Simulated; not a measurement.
# A series of single points on In₂Bi

System: In₂Bi (P6₃/mmc, 6 atoms in the cell).
Method: Kohn-Sham DFT of a periodic cell, PBEsol, built-in PAW, no spin polarisation.

The 6 runs differ only in the geometry, by an even scaling of the cell at fixed fractional positions. The structure derives from an entry of the Crystallography Open Database.

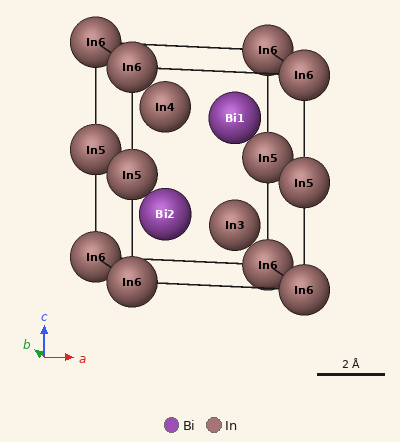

Figure 1. The structure of run 4 (spheres-only view of the cell of the calculation, seen slightly off an axis; atoms are numbered from 1 in the order of the input).

**Input of run 4**
```yaml
crystal:
  lattice:
    - [5.476, 0.0, 0.0]
    - [-2.738, 4.7423551111, 0.0]
    - [0.0, 0.0, 6.54]
  atoms:
    - { symbol: Bi, position: [0.6666666667, 0.3333333333, 0.75] }
    - { symbol: Bi, position: [0.3333333333, 0.6666666667, 0.25] }
    - { symbol: In, position: [0.6666666667, 0.3333333333, 0.25] }
    - { symbol: In, position: [0.3333333333, 0.6666666667, 0.75] }
    - { symbol: In, position: [0.0, 0.0, 0.5] }
    - { symbol: In, position: [0.0, 0.0, 0.0] }
hamiltonian:
  xc: pbesol
  pseudopotentials: { kind: paw }
kpoints:
  mp_grid: { grid: [6, 6, 4] }
scf:
  occupations: { method: fermi_dirac, width: 0.05 }
output:
  forces: true
  stress: true
  eigenvalues: true
```

Command:
```bash
dft run input.yaml --threads 2 --pin off --max-ram 5632MiB --backend cpu --events-out ev --progress --plain --runs-dir out
```

Lattice vectors (Å) and fractional positions of run 4:
```
   5.476000    0.000000    0.000000
  -2.738000    4.742355    0.000000
   0.000000    0.000000    6.540000
Bi  0.666667  0.333333  0.750000
Bi  0.333333  0.666667  0.250000
In  0.666667  0.333333  0.250000
In  0.333333  0.666667  0.750000
In  0.000000  0.000000  0.500000
In  0.000000  0.000000  0.000000
```

Run 2 differs from it as follows:
```diff
-    - [5.476, 0.0, 0.0]
-    - [-2.738, 4.7423551111, 0.0]
-    - [0.0, 0.0, 6.54]
+    - [5.4019909276, 0.0, 0.0]
+    - [-2.7009954638, 4.6782613743, 0.0]
+    - [0.0, 0.0, 6.4516107864]
```

**Results, with one run withheld**

| run | volume per atom (Å³) | free energy per atom, from the lowest run given (meV) | pressure (GPa) |
| --- | --- | --- | --- |
| 1 | 26.608 | 10.22 | 2.59 |
| 2 | 27.174 | ? | ? |
| 3 | 27.740 | 0.00 | 0.39 |
| 4 | 28.306 | 0.28 | −0.53 |
| 5 | 29.439 | 9.61 | −2.05 |
| 6 | 30.005 | 17.99 | −2.68 |

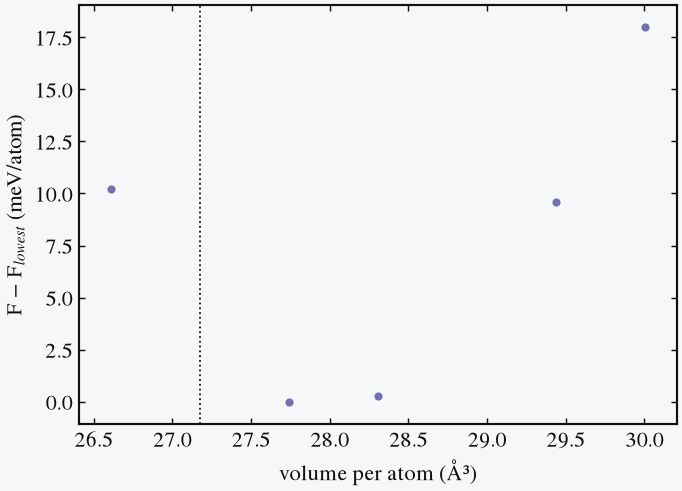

Figure 2. Free energy per atom of the runs given; the dotted line marks run 2.

What should run 2 give?

A cubic polynomial in V^(−2/3) (the Birch–Murnaghan form), fitted to the 5 runs given, misses them by under 0.01 meV per atom. With x = V^(−2/3) − 0.10749 Å⁻², it reads F = 0.53069 − 1561.1 x + 7.4989e+05 x² + 3.9022e+06 x³ (meV per atom). At run 2 it gives 3.16 meV per atom, and the run itself gives 3.17. The slope of the fit gives a pressure −dF/dV of 1.42 GPa there, and the run prints 1.42 GPa. The fit has its minimum at 27.972 Å³ per atom, where V d²F/dV² gives 45.7 GPa. Cell shape and fractional positions are held, so this is the stiffness under even scaling; the relaxed bulk modulus wasn't computed.

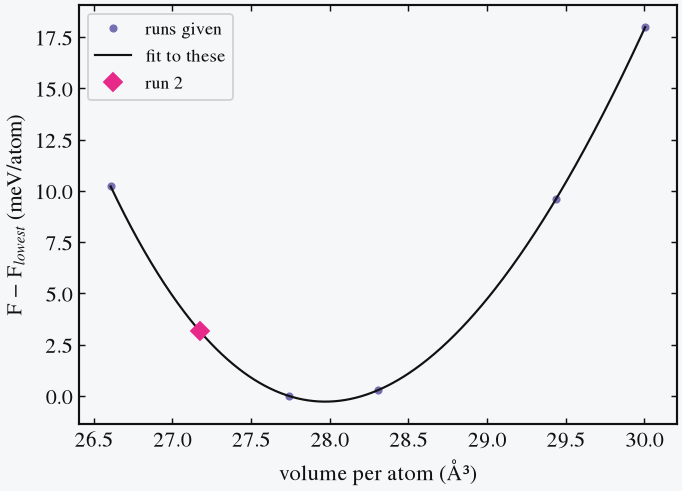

Figure 3. The fit and the withheld run.

**Output, shortened to warnings, some set-up lines, iterations and results (run 2)**
```
Basis set: ecut = 420 eV, 3111 PW (Γ), exchange–correlation on 80×80×90 points (8 copies of the dense FFT grid, shifted against one another)
Symmetry: 24 space group operations
k-points: 21 of 144
Initial density: superposition of atomic densities (neutral atoms: chi_scale 0, normalization atom), corrected by the library's trained network
[...]
SCF iter   1: F=—  HF=-46585.505076 eV  |F-HF|=—  |Δ(HF+E_count)|=         —  Δρ=2.89e-3  dr2=1.37e-2  ethr=1.77e-3  ⟨swp⟩=6.6  Hψ=4513  notcnv=0  defer=7
SCF iter   2: F=—  HF=-46585.499590 eV  |F-HF|=—  |Δ(HF+E_count)|=   5.49e-3  Δρ=1.14e-3  dr2=2.73e-3  ethr=1.66e-5  ⟨swp⟩=2.0  Hψ=1850  notcnv=0  defer=25
SCF iter   3: F=—  HF=-46585.498751 eV  |F-HF|=—  |Δ(HF+E_count)|=   8.39e-4  Δρ=3.22e-4  dr2=2.90e-4  ethr=3.33e-6  ⟨swp⟩=2.0  Hψ=1648  notcnv=0  defer=25
SCF iter   4: F=—  HF=-46585.498675 eV  |F-HF|=—  |Δ(HF+E_count)|=   7.51e-5  Δρ=7.15e-5  dr2=1.43e-5  ethr=3.54e-7  ⟨swp⟩=2.0  Hψ=1193  notcnv=0  defer=25
SCF iter   5: F=—  HF=-46585.498742 eV  |F-HF|=—  |Δ(HF+E_count)|=   6.62e-5  Δρ=3.04e-5  dr2=2.03e-6  ethr=1.74e-8  ⟨swp⟩=2.4  Hψ=1802  notcnv=0  defer=25
SCF iter   6: F=-46585.498741 eV  HF=-46585.498741 eV  |F-HF|=2.10e-8  |Δ(HF+E_count)|=   2.28e-7  Δρ=5.58e-6  dr2=7.20e-8  ethr=1.22e-10  ⟨swp⟩=8.6  Hψ=4965  notcnv=0
SCF 1 converged in 6 iterations: F = -46585.498741 eV  dr2 = 7.20e-8
SCF converged after 6 iterations
Free energy (F): -46585.498741 eV
Harris-Foulkes:  -46585.498741 eV  (|F-HF|=2.10e-8)
Internal energy: -46585.458682 eV  (E = F + TS)
E sigma→0 (E₀):  -46585.478712 eV
Entropy (-TS):   -0.040060 eV (-6.677 meV/atom)
Fermi energy:    10.839239 eV
--- Per-component energies (eV) ---
  E_band       = -237.673610
  E_kinetic    = 1574.471413
  E_local      = -7043.007039  (includes V_loc(G=0)·N_el)
  E_nonlocal   = 2592.482449
  E_hartree    = 2548.705764
  E_xc         = -1158.726269
  E_vxc        = -692.488061  (∫ρ·V_xc dr)
  E_paw        = -37343.417134  (= ΣΔE_a)
  E_vpaw       = -1766.548909  (= ΣTr[D̂ρ^β])
  E_aug_tail   = -0.000822  (compensation charges beyond the density's cutoff)
  E_ewald      = -7757.090157
  E_core_change = 1.123114  (= ΣΔE_core)
  E_smearing   = -0.040060  (= −TS)
  E_closure    = -0.000000  (closes the sum)
  Σ components = -46585.498741   (vs F -46585.498741, Δ=0.00e0)
--- Forces (eV/Å), atoms counted from 1 ---
  atom   1  Bi    -0.00000000    -0.00000000     0.00000000
  atom   2  Bi     0.00000000     0.00000000     0.00000000
  atom   3  In     0.00000000    -0.00000000     0.00000000
  atom   4  In     0.00000000     0.00000000     0.00000000
  atom   5  In     0.00000000    -0.00000000    -0.00000000
  atom   6  In     0.00000000     0.00000000     0.00000000
  max |Σ_I F_I| component: 4.63e-18 eV/Å
--- Stress (GPa, compression-positive) ---
        1.165450       0.000000       0.000000
        0.000000       1.165450       0.000000
        0.000000       0.000000       1.941612
  P = ⅓ Tr σ = 1.4242 GPa (14.242 kbar)
```

Notes: Spin–orbit coupling is left out, which matters for Bi.
